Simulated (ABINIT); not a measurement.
Input of the run:

```
# Datasets: ground state, then fixed potential
ndtset 2

# Pseudopotentials
pp_dirpath "./"
pseudos "Ta.GGA_PBE-JTH.xml, C.GGA_PBE-JTH.xml"

# Structure
acell 3*1.0 Angstrom
rprim
     0.0000000000     2.2230000000     2.2230000000
     2.2230000000     0.0000000000     2.2230000000
     2.2230000000     2.2230000000     0.0000000000
ntypat 2
znucl 73 6
natom 2
typat 1 2
xcart
     0.0000000000     0.0000000000     0.0000000000
     2.2230000000     2.2230000000     2.2230000000 Angstrom

# Plane-wave basis
ecut 625.861884 eV
pawecutdg 45.0

# Exchange and correlation
ixc -497498
usekden 1
pawxcdev 0

# Bands and occupations
occopt 3
tsmear 0.00183747

# SCF cycle
nstep 100

# Output
iomode 3
prtwf 0
prteig 0
prtebands 0
enunit 1
prtden1 1
prtkden1 1
prtvha1 1
prtvclmb1 1
prtpot1 1

# Dataset 1
kptopt1 1
ngkpt1 10 10 10
nshiftk1 1
shiftk1 0.0 0.0 0.0
nband1 13
tolvrs1 1.0e-7

# Dataset 2: bands along G-X-W-K-G-L-U-W-L-K
iscf2 -2
getden2 1
getkden2 1
nband2 19
nbdbuf2 4
tolwfr2 1.0e-11
kptopt2 -9
ndivsm2 6
prteig2 1
prtvol2 -3
kptbounds2
     0.0000000000     0.0000000000     0.0000000000
     0.5000000000     0.0000000000     0.5000000000
     0.5000000000     0.2500000000     0.7500000000
     0.3750000000     0.3750000000     0.7500000000
     0.0000000000     0.0000000000     0.0000000000
     0.5000000000     0.5000000000     0.5000000000
     0.6250000000     0.2500000000     0.6250000000
     0.5000000000     0.2500000000     0.7500000000
     0.5000000000     0.5000000000     0.5000000000
     0.3750000000     0.3750000000     0.7500000000
```

System: rocksalt TaC, space group Fm-3m, 2 atoms in the primitive cell.

Computed with ABINIT 10.8.3 (patched build): r2SCAN, JTH PAW PBE v2.0, no spin polarisation, no spin-orbit coupling, 10×10×10 k mesh, 626 eV cutoff, Fermi-Dirac smearing of 0.05 eV.

What will the band structure look like? The path is Γ–X–W–K–Γ–L–U–W–L–K.

A metal: 3 bands cross the Fermi level along this path. Bands cross the Fermi level on Γ–X, X–W, W–K, K–Γ, Γ–L, L–U, U–W and L–K, and not on W–L. At Γ the nearest levels lie 0.60 eV below and 0.66 eV above the Fermi level.

The PAW data sets were made with another functional. Spin-orbit coupling is left out, which matters for Ta. The cell is at 5 GPa in this functional. Bands are joined in order of energy, so crossings between the computed points show as kinks or gaps.

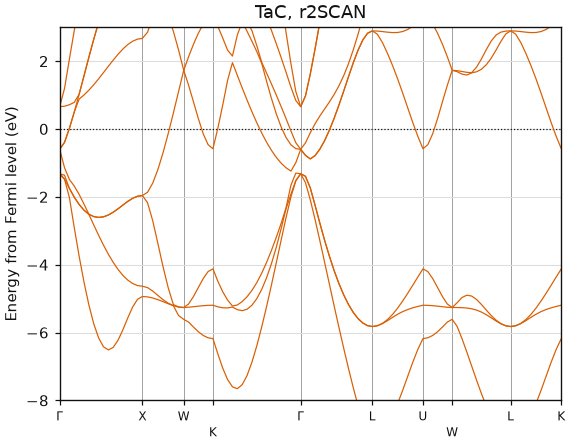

Band structure. Energies are counted from the Fermi level. The path runs straight from each named point to the next.

A run of the r2SCAN band structure behind this (2 atoms in its input) needed 47 s (wall time) on 4 MPI ranks of Arm Neoverse V1. Command: `mpirun --bind-to none -np 4 abinit run.abi > log 2>&1`. The host was shared with other jobs.
